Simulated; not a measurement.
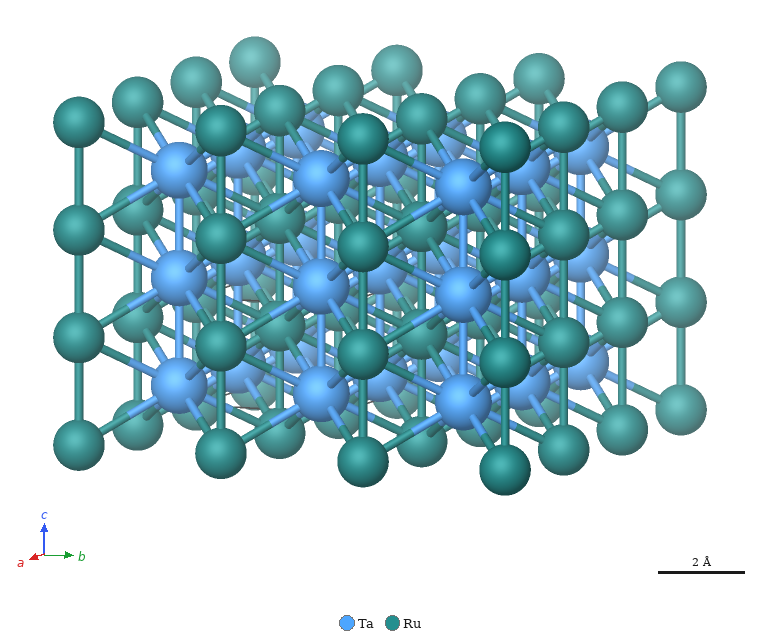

Fig. 1: The input geometry (ball-and-stick view of the cell of the calculation, repeated 3 × 3 × 3, seen slightly off an axis). Near neighbours in the crystal (not all of them lie inside the picture): Ta has 8 Ru at 2.83 Å and 2 Ta at 2.53 Å; Ru has 2 Ru at 2.53 Å and 8 Ta at 2.83 Å.

## Single-point calculation of TaRu

TaRu (P4/mmm, 2 atoms in the cell), computed with DFT r2SCAN, scalar-relativistic, plane waves, PAW, no spin polarisation.

The structure derives from an entry of the Crystallography Open Database. It belongs to a series of runs on one base structure; here: ratio of the length along z to the lengths across it x 0.707, volume and fractional coordinates fixed.

Input
```yaml
crystal:
  lattice:
    - [3.5774666364, 0.0, 0.0]
    - [0.0, 3.5774666364, 0.0]
    - [0.0, 0.0, 2.529268912]
  atoms:
    - { symbol: Ta, position: [0.5, 0.5, 0.5] }
    - { symbol: Ru, position: [0.0, 0.0, 0.0] }
basis:
  ecutwfc: 500
kpoints:
  mp_grid: { grid: [16, 16, 16] }
hamiltonian:
  xc: r2scan
scf:
  occupations: { method: gaussian, width: 0.15 }
output:
  forces: true
  stress: true
  eigenvalues: true
```

Command:
```bash
dft run input.yaml --threads 1 --pin off --max-ram 2560MiB --backend cpu --events-out ev --progress --plain --runs-dir out
```

What the program printed
```
Engine: dft, aarch64-unknown-linux-gnu
Pseudopotentials: kind: paw
Pseudopotential: Ta, paw, valence charge 13, recommended cutoff 500 eV (meta_gga), Ta.paw
Pseudopotential: Ru, paw, valence charge 16, recommended cutoff 500 eV (meta_gga), Ru.paw
Functional definition: r2SCAN
  parameter k0 = 0.174
  parameter k1 = 0.065
  parameter a1 = 4.9479
  exchange = r2scan_x(k0 = k0, k1 = k1, a1 = a1)
  correlation = r2scan_c
Crystal: 2 atoms, lattice volume = 32.370 Å³
Basis set: ecut = 500 eV, 825 PW (Γ), exchange–correlation on 108×108×80 points (64 copies of the dense FFT grid, shifted against one another)
Bands: 19, of which v1, the nominal top of the filled ones, is band 15 counted from 1 (14 counted from 0)
Symmetry: 16 space group operations
Space group: P4/mmm (ITA 123), of the structure as read, at distance tolerance 3.2e-5 Å
k-points: 405 of 4096
Non-local potential: Ta, projectors of the file, l = 0: 3, l = 1: 2, l = 2: 2, l = 3: 1
Non-local potential: Ru, projectors of the file, l = 0: 3, l = 1: 2, l = 2: 2, l = 3: 1
PAW form: soft (Blöchl's): semilocal exchange-correlation on the pseudo side does not see the compensation charge
PAW frozen core: Ta, regenerated for the run's functional (the file was generated under x = pbe(κ = 0.804, μ = 0.2195149727645171), c = pbe(β = 0.06672455060314922))
PAW frozen core: Ru, regenerated for the run's functional (the file was generated under x = pbe(κ = 0.804, μ = 0.2195149727645171), c = pbe(β = 0.06672455060314922))
PAW one-centre angular grid: Ta, 590 points (default); XC on 160 Gauss nodes
PAW one-centre angular grid: Ru, 590 points (default); XC on 160 Gauss nodes
Initial density: superposition of atomic densities (neutral atoms: chi_scale 0, normalization atom), corrected by the library's trained network
Initial wavefunctions: pseudopotential atomic-orbital guess
Functional: x = r2scan, c = r2scan; τ floored in thin density (d = 2e-4 eV/Å³)
SCF iter   1: F=—  HF=-15834.440954 eV  |F-HF|=—  |Δ(HF+E_count)|=         —  Δρ=1.33e-2  dr2=1.68e-2  dr2_τ=2.66e-2  ethr=1.77e-3  ⟨swp⟩=5.1  Hψ=34882  notcnv=0
preconditioner: auto → Kerker (q_TF=auto, 2.679 Å⁻¹)  [metal: Δε(μ)=0.004 eV  Ē_g=5.725 eV  σ=0.150 eV  W_gap=0.02  n_scr=10 (ndim 8)  ℏωp=23.5 eV  f_vac=0.000  D(μ)=2.65/eV (n_scr^D=30)]
SCF iter   2: F=—  HF=-15834.467325 eV  |F-HF|=—  |Δ(HF+E_count)|=   2.64e-2  Δρ=7.37e-3  dr2=6.99e-3  dr2_τ=3.10e-4  ethr=5.78e-5  ⟨swp⟩=2.3  Hψ=14496  notcnv=0
SCF iter   3: F=—  HF=-15834.469124 eV  |F-HF|=—  |Δ(HF+E_count)|=   1.80e-3  Δρ=4.15e-3  dr2=8.73e-3  dr2_τ=1.15e-3  ethr=2.41e-5  ⟨swp⟩=2.2  Hψ=11108  notcnv=0
SCF iter   4: F=—  HF=-15834.468388 eV  |F-HF|=—  |Δ(HF+E_count)|=   7.36e-4  Δρ=9.28e-4  dr2=1.21e-4  dr2_τ=1.70e-5  ethr=2.41e-5  ⟨swp⟩=1.3  Hψ=7893  notcnv=0
SCF iter   5: F=—  HF=-15834.468439 eV  |F-HF|=—  |Δ(HF+E_count)|=   5.03e-5  Δρ=3.91e-4  dr2=8.03e-5  dr2_τ=4.46e-6  ethr=4.18e-7  ⟨swp⟩=2.2  Hψ=11187  notcnv=0
SCF iter   6: F=—  HF=-15834.468445 eV  |F-HF|=—  |Δ(HF+E_count)|=   6.31e-6  Δρ=7.95e-5  dr2=2.43e-6  dr2_τ=5.93e-8  ethr=2.77e-7  ⟨swp⟩=1.1  Hψ=7701  notcnv=0
SCF iter   7: F=-15834.468446 eV  HF=-15834.468446 eV  |F-HF|=2.19e-8  |Δ(HF+E_count)|=   7.21e-7  Δρ=1.30e-5  dr2=3.16e-8  dr2_τ=4.90e-9  ethr=3.45e-10  ⟨swp⟩=4.2  Hψ=33533  notcnv=0
SCF 1 converged in 7 iterations: F = -15834.468446 eV  dr2 = 3.16e-8
  greatest PAW one-centre occupation: 0.998 electrons in one spin orbital (limit 2), on the Ta atom at site 0 (counted from 0), in its partial waves of l = 0
```

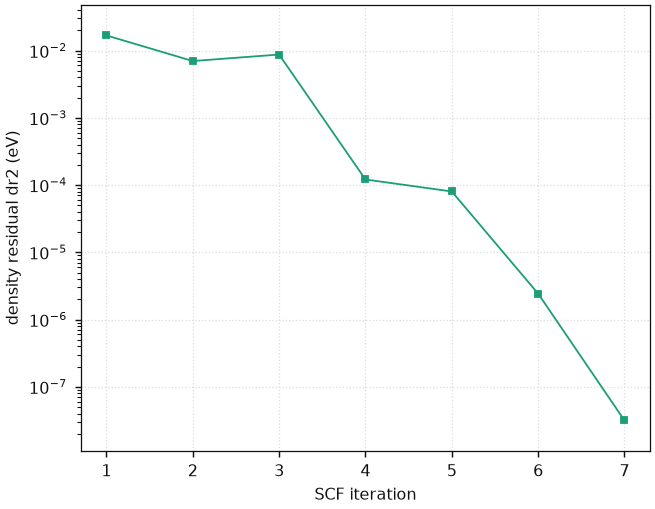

Fig. 2: Convergence of the self-consistent field: density residual dr2 against the SCF iteration. The residual falls almost steadily, with no more than small rises.

```
SCF converged after 7 iterations
Free energy (F): -15834.468446 eV
Harris-Foulkes:  -15834.468446 eV  (|F-HF|=2.19e-8)
Internal energy: -15834.438501 eV  (E = F + TS)
E sigma→0 (E₀):  -15834.453473 eV
Entropy (-TS):   -0.029945 eV (-14.973 meV/atom)
Fermi energy:    20.336380 eV
--- Per-component energies (eV) ---
  E_band       = -215.309721
  E_kinetic    = 883.109111
  E_local      = -2021.186625  (includes V_loc(G=0)·N_el)
  E_nonlocal   = 359.436256
  E_hartree    = 686.269160
  E_xc         = -388.829927
  E_vxc        = -489.623436  (∫ρ·V_xc dr)
  E_paw        = -11902.600005  (= ΣΔE_a)
  E_vpaw       = -349.899255  (= ΣTr[D̂ρ^β])
  E_aug_tail   = 0.000173  (compensation charges beyond the density's cutoff)
  E_vtau       = 30.317354  (kinetic-family band-sum trace: ∫τ·v_τ [+ j·A + Jᵃ·Aᵃ] dr)
  E_ewald      = -3449.569407
  E_core_change = -1.067236  (= ΣΔE_core)
  E_smearing   = -0.029945  (= −TS)
  E_closure    = 0.000000  (closes the sum)
  Σ components = -15834.468446   (vs F -15834.468446, Δ=0.00e0)
--- Forces (eV/Å), atoms counted from 1 ---
  atom   1  Ta     0.00000000     0.00000000     0.00000000
  atom   2  Ru    -0.00000000     0.00000000     0.00000000
  max |Σ_I F_I| component: 1.26e-29 eV/Å
--- Stress (GPa, compression-positive) ---
      -10.820226       0.000000       0.000000
        0.000000     -10.820226       0.000000
        0.000000       0.000000      36.759020
  P = ⅓ Tr σ = 5.0395 GPa (50.395 kbar)
--- Band table (eV; the first three rows and the last of 405) ---
  k-point 0: bands = ["-54.3853", "-49.4725", "-23.5925", "-23.5925", "-23.1217", "-15.3510", "-15.3510", "-14.1163", "11.8974", "14.7591", "14.9515", "16.6957", "18.3790", "20.6217", "20.6217", "23.4200", "25.2879", "26.1823", "26.1823"]
  k-point 1: bands = ["-54.3803", "-49.4639", "-23.5876", "-23.5876", "-23.1626", "-15.3413", "-15.3413", "-14.2177", "12.0502", "14.8330", "15.1489", "16.7571", "18.5986", "20.4114", "20.4114", "23.3690", "24.8419", "24.8419", "25.2195"]
  k-point 2: bands = ["-54.3662", "-49.4395", "-23.5735", "-23.5735", "-23.2783", "-15.3138", "-15.3138", "-14.5001", "12.4836", "15.0527", "15.7047", "16.9389", "19.2626", "19.8694", "19.8694", "23.2098", "23.4452", "23.4452", "25.0156"]
  k-point 404: bands = ["-54.2510", "-49.2393", "-24.1439", "-23.4881", "-23.4881", "-16.4377", "-15.1671", "-15.1671", "16.1444", "16.1444", "16.9817", "16.9817", "18.1815", "19.6783", "20.1870", "21.2457", "24.5090", "24.9057", "30.9849"]
```

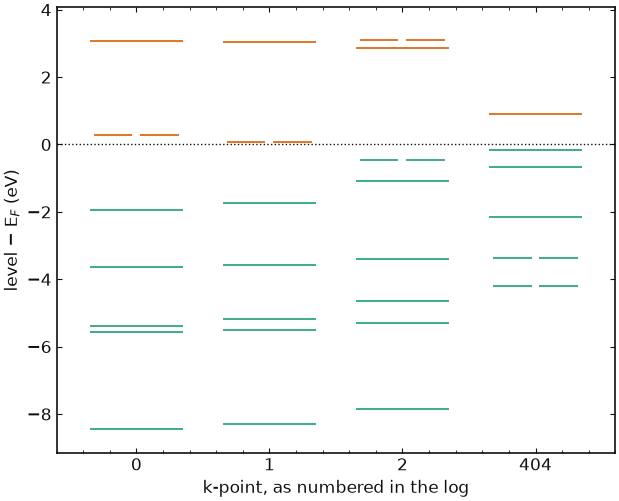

Fig. 3: Kohn–Sham levels near the Fermi level (dotted) at the few k-points that the log prints; levels within 0.02 eV of each other stand side by side. The system is metallic on the full mesh.

Results in brief

- outcome: converged
- space group (tolerance 0.01 Å): P4/mmm (123)
- electrons treated: 29
- free energy: −15834.4684 eV
- Fermi energy: 20.336 eV
- gap on the k-point mesh: none (metallic)
- pressure: 5.04 GPa
- largest force (length of the vector): under 0.001 eV/Å
- hardware: 1 thread of Arm Neoverse V2, 24 GiB of memory available, shared host
- wall time: 33 s
- peak memory: 0.57 GiB

Spin–orbit coupling is left out, which matters for Ta.
